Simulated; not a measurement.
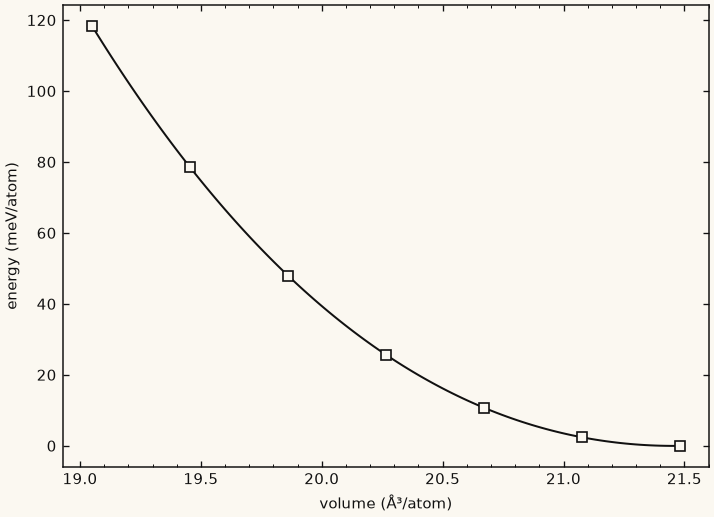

The figure shows the energy against volume for PtSe₂, space group P-3m1 (No. 164).

The given structure:
```
CELL_PARAMETERS angstrom
3.72400 0.00000 0.00000
-1.86200 3.22508 0.00000
0.00000 0.00000 5.06200
ATOMIC_POSITIONS crystal
Pt 0.00000 0.00000 0.00000
Se 0.66667 0.33333 0.75000
Se 0.33333 0.66667 0.25000
```

How it was computed, with an electronic-structure code: plane-wave DFT, no spin polarisation; energies at scaled volumes of the given cell, shape and fractions fixed, counted from the fit's minimum, third-order Birch-Murnaghan fit. Level: PBE.

| setting | value |
| --- | --- |
| k mesh | 8×8×5 |
| occupations | Fermi–Dirac |
| smearing width | 0.05 eV |
| potentials | built-in PAW |
| wave cutoff | 420 eV |
| density cutoff | 1680 eV |

From this curve and the settings, what does the calculation give for the pressure at the same points?

The pressure falls from 17.70 GPa at volume 19.05 Å³/atom to −0.12 GPa at 21.48 Å³/atom, and changes sign near 21.46 Å³/atom.

| volume (Å³/atom) | pressure (GPa) |
| --- | --- |
| 19.05 | 17.70 |
| 19.45 | 13.84 |
| 19.86 | 10.39 |
| 20.27 | 7.31 |
| 20.67 | 4.55 |
| 21.08 | 2.08 |
| 21.48 | −0.12 |

Note: the fit and the printed pressures may not fully agree, or the minimum may lie near the end of the range; spin-orbit coupling left out, heavy elements; the atomic fractions, and in a volume scan the shape, are frozen while scaling, which makes layered, chain and framework solids too stiff.

Run time: a run of the PBE equation of state behind this (3 atoms in its input) took 33 s of wall time on one thread of Intel Xeon at 2.3 GHz. The host was shared, and the program was a development build.
